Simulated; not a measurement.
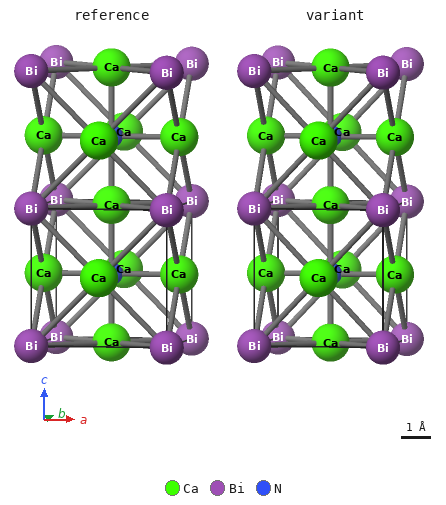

Left: crystalline Ca3BiN (built on the database structure type) at its r2SCAN-relaxed geometry. Right: the same structure after one change, at the same scale. The picture is a ball-and-stick view of the cell of the calculation, repeated 1 × 1 × 2 with one cell outlined, seen from a free direction.

Computed with an electronic-structure code, DFT, PBE, plane waves, PAW. (plane-wave cutoff 420 eV; k-point mesh 6 × 6 × 6; occupations fermi dirac; smearing width 0.02 eV; no spin polarisation)

Question: Which change leads from the left to the right?

Answer: The cell is strained by 0.0 % along c and −4.9 % across it (volume −9.7 %). The atoms were relaxed with r2SCAN under that strain, and this is a single point on that geometry.

Question: And its effect?

Answer: It costs 73.7 meV per atom. Pressure: 0.9 GPa before, 8.4 GPa after. The principal stresses (compression positive) are 4.1 GPa along c and 10.5 GPa across it. All forces vanish by symmetry. Among the bonded contacts that change: Bi–Ca 3.455 → 3.284 to 3.370 Å, Ca–N 2.443 → 2.322 to 2.443 Å. The space group (tolerance 0.01 Å) goes from Pm-3m (No. 221) to P4/mmm (No. 123).

Time and hardware: of two timed runs behind this (PBE single point; inputs of 5 atoms), the shorter took 1.7 s of wall time and the longer 2.7 s, on 4 threads of Arm Neoverse V1. Launch command: `dft run input.yaml --threads 4 --pin off --max-ram 4608MiB --backend cpu --events-out ev --progress --plain --runs-dir out`. The hosts were shared, and the program was a development build.
